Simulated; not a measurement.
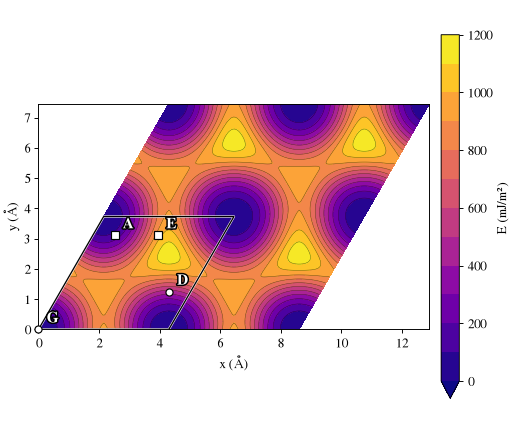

GaSb (P6_3mc, No. 186; 8 atoms in the cell). Gamma surface: rigid slide across a plane, one fault a cell; the plane is (0 0 1) of the conventional cell, and the faces at the cut hold Ga and Sb. Places are given modulo a cell vector. The map is drawn in real space over the plane of the slide. Nothing is relaxed (rigid halves, spacing across the cut fixed). The scan uses a 6 × 6 grid; 10 points were computed and 26 follow by symmetry. Energies: mJ/m², counted from the lowest grid point. These are results of DFT PBEsol, scalar-relativistic, plane waves, PAW, not measurements. Settings: cutoff 420 eV, k-mesh 10×10×3 in the order of the run's cell vectors, gaussian smearing 0.15 eV, no spin polarisation.

In the figure: filled contours, the outline of one cell of the 2 × 2 shown, lettered points. Between grid points the surface is interpolated.

**Rank the lettered points by energy, lowest first.**

G (0 mJ/m²), A (137 mJ/m²), D (461 mJ/m²), E (947 mJ/m²).

**What kind of point is each of D, G: minimum, saddle, maximum or slope?**

D: on a slope; G: minimum. (In these two coordinates alone; a stationary point may lie a little off the grid point.)

PAW datasets: the set soft_1.

Cost: the run behind this (8 atoms in its input) needed 15 min of wall time on 4 threads of Arm Neoverse N1. Launch command: `dft run input.yaml --threads 4 --pin off --max-ram 8192MiB --backend cpu --events-out ev --progress --plain --runs-dir out`. The host was shared, and the program was a development build.
